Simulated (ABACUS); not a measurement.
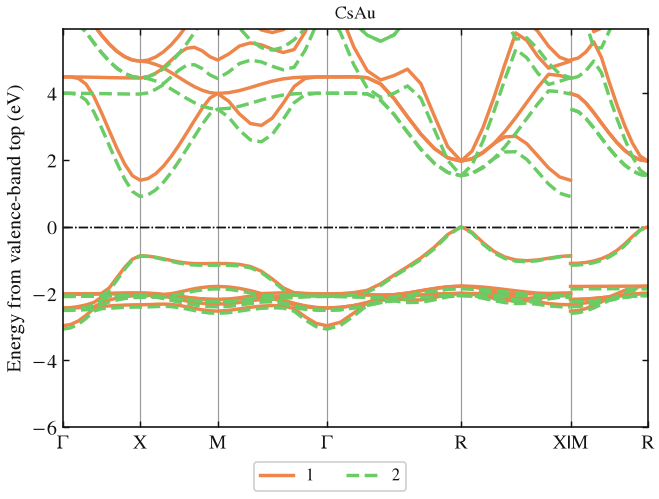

Band structures of CsCl-type CsAu, space group Pm-3m, 2 atoms in the cell (cubic a = 4.258 Å), by two methods on the same cell. Each is counted from its own valence-band top.

Which curve is which? The methods: PBEsol, r2SCAN.

1 is r2SCAN; 2 is PBEsol. r2SCAN gives a gap of 1.39 eV along the path and PBEsol gives a gap of 0.90 eV along the path.

Settings. r2SCAN: SG15 ONCV 1.2 PBE, no spin polarisation, no spin-orbit coupling, 1197 eV cutoff, Fermi-Dirac smearing of 0.05 eV (ABACUS 3.10.1). PBEsol: PseudoDojo NC SR 0.5 PBE stringent, no spin polarisation, no spin-orbit coupling, 1034 eV cutoff, Fermi-Dirac smearing of 0.05 eV (ABACUS 3.10.1).

Bands are joined in order of energy. The density is read from an earlier self-consistent run, whose mesh may be coarse. The potentials were made for another functional. Spin-orbit coupling is left out, which matters for Au and Cs. LDA, GGA and most meta-GGA functionals understate gaps.

Of two timed runs behind this (inputs of 2 atoms), the shorter took 9.3 s of wall time and the longer 94 s, on 4 MPI ranks of Intel Xeon 6975P-C (Granite Rapids) or Intel Xeon Platinum 8259CL (Skylake/Cascade Lake). The hosts were shared with other jobs, which can slow a run.
